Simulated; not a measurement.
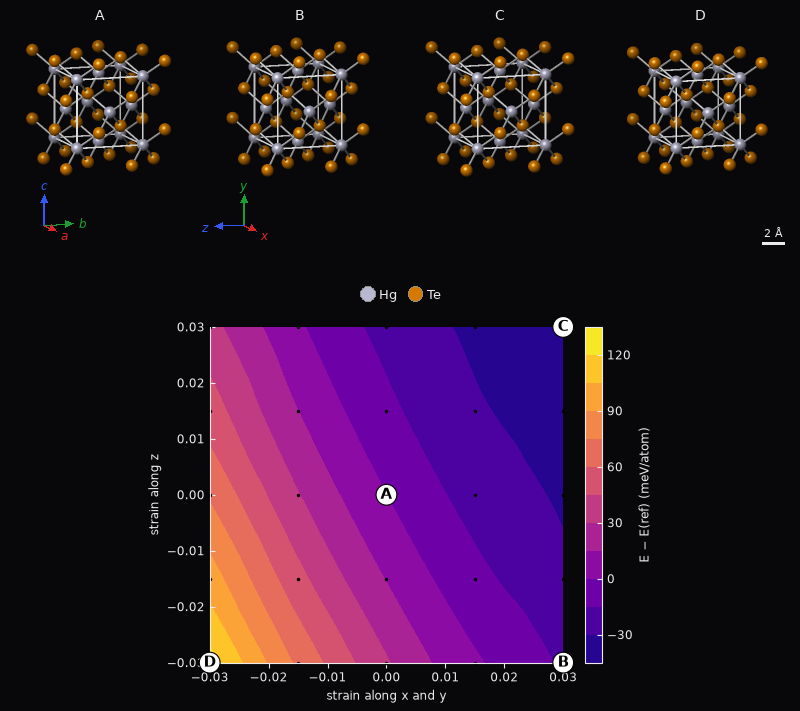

Energy scan for a crystal of HgTe (F-43m), in which the cell is strained equally along x and y and separately along z, with the atoms kept at their fractional coordinates. x, y and z are the Cartesian axes of the input. The map is interpolated between the computed points (dots). The lettered frames are marked on it. A ball-and-stick model of the conventional cell (4 times the calculation's cell), seen slightly off an axis. Lengths and directions refer to the drawn axes.

Method: DFT PBE, scalar-relativistic, plane waves, PAW. (plane-wave cutoff 420 eV; k-point mesh 14 × 14 × 14; occupations gaussian; smearing width 0.15 eV; no spin polarisation). Energies (free energies at the smearing named) are counted from the cell as listed in its source, which wasn't relaxed.

### What does the map show?

In pairs of (strain along x and y; strain along z): the lowest computed point lies at (0.030, 0.030) (−37.7 meV/atom), the highest at (−0.030, −0.030) (125.3 meV/atom). It lies on the edge of the grid, so the true minimum may be outside the range scanned. The pressure runs from 0.2 GPa at (0.030, 0.030) to 10.2 GPa at (−0.030, −0.030). The frames lie at A (0.000, 0.000): 0.0 meV/atom, B (0.030, −0.030): −17.1 meV/atom, C (0.030, 0.030): −37.7 meV/atom, D (−0.030, −0.030): 125.3 meV/atom.

Timing: 25 of the runs behind this (PBE single point; inputs of 2 atoms) took 3.9 to 17 s of wall time each (median 10 s), on one thread of AMD EPYC 9R45 (Zen 5) or Intel Xeon 6975P-C (Granite Rapids). Launch command: `dft run input.yaml --threads 1 --pin off --max-ram 2560MiB --backend cpu --events-out ev --progress --plain --runs-dir out`. The hosts were shared, so the times are rough. The program was a development build.
